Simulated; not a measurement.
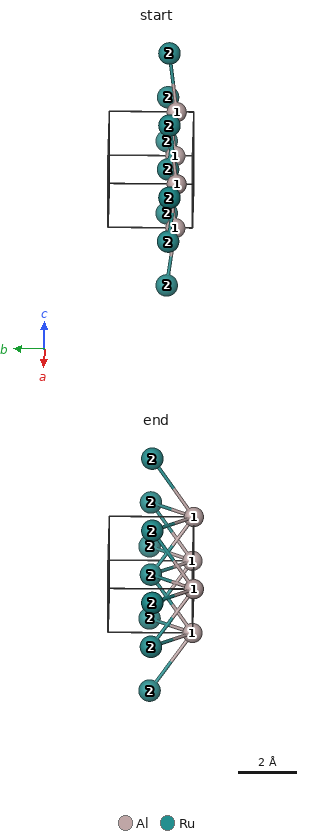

The structure of a crystal of AlRu (set up in Pm) before (top) and after (bottom) a relaxation, at one scale.

A ball-and-stick model of the cell of the calculation, seen from a free direction.

These are results of DFT LDA, scalar-relativistic, plane waves, PAW, not measurements.

Input file:
```yaml
crystal:
  lattice:
    - [2.9537571757, 0.0, 0.0]
    - [0.0, 2.9537571757, 0.0]
    - [0.0, 0.0, 2.9537571757]
  atoms:
    - { symbol: Al, position: [0.0079071975, 0.2029771433, 8.36492e-05] }
    - { symbol: Ru, position: [0.4920928025, 0.2970228567, 0.4999163508] }
basis:
  ecutwfc: 420
kpoints:
  mp_grid: { grid: [12, 12, 12] }
hamiltonian:
  xc: lda
scf:
  occupations: { method: gaussian, width: 0.15 }
output:
  forces: true
  stress: true
  eigenvalues: true
relax:
  adjacent_minimum: "off"
  f_tol: 0.01
  max_steps: 80
```

Launched with:
```bash
dft run input.yaml --threads 2 --pin off --max-ram 5120MiB --backend cpu --events-out ev --progress --plain --runs-dir out
```

### Summarise the run.

The largest moves, 0.60 Å, are those of Al1 and Ru2. Al1 goes along −b. Largest moves by element: Al 0.60 Å, Ru 0.60 Å. The lattice vectors keep their values. Some distances before and after: Al1–Ru2 3.415 → 2.558 Å, Al1–Ru2 (another image) 3.375 → 2.557 Å, Al1–Ru2 (another image) 2.075 → 2.558 Å, Al1–Ru2 (another image) 2.140 → 2.559 Å. New near contacts form: Al1–Ru2 (3.37 → 2.56 Å), Al1–Ru2 (3.41 → 2.56 Å), Al1–Ru2 (3.42 → 2.56 Å). Bond angles that change, for instance: Ru2–Al1–Ru2 164.7° → 109.5°, Al1–Ru2–Al1 164.7° → 109.5°, Ru2–Al1–Ru2 90.8° → 70.5°. The space group (tolerance 0.01 Å) goes from Pm (No. 6) to Pm-3m (No. 221). After 4 accepted moves (5 points after the start) the energy has fallen by 2105 meV per atom. Largest force component: 3.3 eV/Å at the start, 0.0065 eV/Å at the end. 1 step only repeated the SCF at the same geometry. Cost: 83 s on 2 threads of Intel(R) Xeon(R) Platinum 8259CL CPU @ 2.50GHz (Skylake/Cascade Lake), with other jobs on the host, peak memory 0.74 GiB.
